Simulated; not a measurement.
System: TaN, space group Fm-3m (No. 225).

Structure:
```xyz
2
Lattice="0.0000 2.1878 2.1878 2.1878 0.0000 2.1878 2.1878 2.1878 0.0000" Properties=species:S:1:pos:R:3 pbc="T T T"
Ta    2.1878    2.1878    2.1878
N     0.0000    0.0000    0.0000
```

Computed with an electronic-structure code: one atom of a crystal moved over a plane, all else fixed, by plane-wave density functional theory with PAW datasets, free energies less that of the undisturbed cell. Level: PBEsol, no spin polarisation.

- wave cutoff: 420 eV
- k mesh: 24×24×24
- occupations: Gaussian
- smearing width: 0.15 eV
- k shift: (0, 0, 0) (mesh steps)
- start: relaxed
- moved atom: 2
- direction 1: (0.7071, 0.7071, 0) (Cartesian unit vector)
- direction 2: (0, 0, 1) (Cartesian unit vector)

Predict the map of the energy change over displacement d2 and displacement d1. The grid: displacement d2 −0.6, −0.3, 0, 0.3, 0.6 Å; displacement d1 −0.6, −0.3, 0, 0.3, 0.6 Å.

At the origin the energy is lower than all eight neighbouring grid points, so a minimum lies at or close to the given structure. The energy change is least, 0.00 eV/cell, at displacement d2 of 0 Å and displacement d1 of 0 Å, and largest, 3.47 eV/cell, at displacement d2 of −0.6 Å and displacement d1 of 0 Å (and at equivalent points).

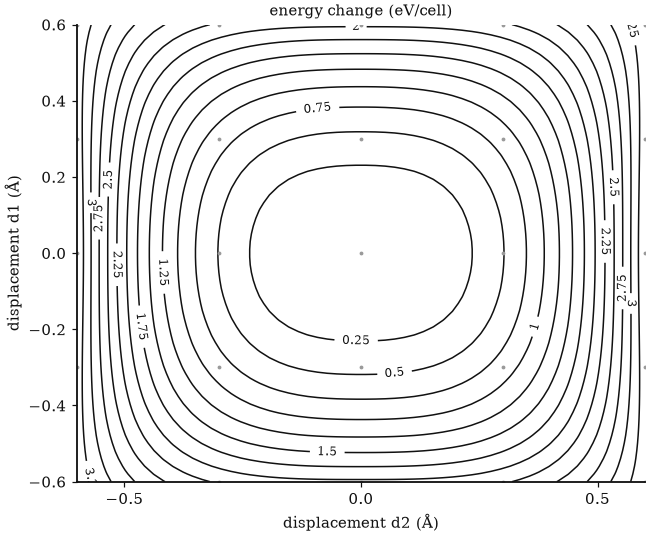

Limits of the calculation: atoms far too close at some points of the scan.

Run times: 9 of the runs behind this (PBEsol single point; inputs of 2 atoms) took 14 to 50 s of wall time each (median 37 s), on 1 to 2 threads of Arm Neoverse V1. Launch command of the longest: `dft run input.yaml --threads 2 --pin off --max-ram 5120MiB --backend cpu --events-out ev --progress --plain --runs-dir out`. The hosts were shared, so the times are rough. The program was a development build.
